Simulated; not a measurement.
System: EuSi$_{31}$ (defect cell), 32 atoms in the cell, cell charge −1 e; a = 9.47 Å, b = 9.47 Å, c = 9.47 Å, α = 109.47°, β = 109.47°, γ = 109.47°.

Computed with an electronic-structure code: DFT PBE+U, scalar-relativistic, plane waves, PAW, Ueff = 6 eV on Eu f, spin-polarised, 2×2×2 k mesh, 420 eV cutoff, Gaussian smearing of 0.02 eV.

How will the Eu f shell be filled?

Counting eigenvalues over 0.6 as filled, Eu has 7 filled f states (f⁷), 7 up and 0 down; the eigenvalues sum to 7.0.

The run may have settled in a state above the lowest, so this need not be the ground state. The cell carries a charge of -1 e on a uniform background. Spin-orbit coupling is left out, which matters for Eu. Open shells can settle in several states, and this one need not be the lowest.

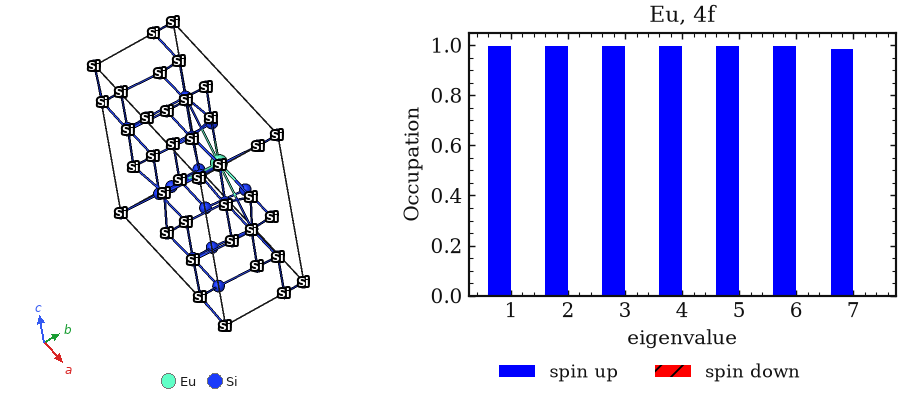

Eigenvalues of the local occupation matrix of the f shell (Löwdin-orthogonalised atomic projectors). The structure is drawn too.

Timing: the PBE+U relaxation behind this (32 atoms in its input) needed 31 s of wall time on 8 threads of Arm Neoverse V1, with a peak memory of 1.7 GiB. The host was shared with other jobs. The program was a development build.
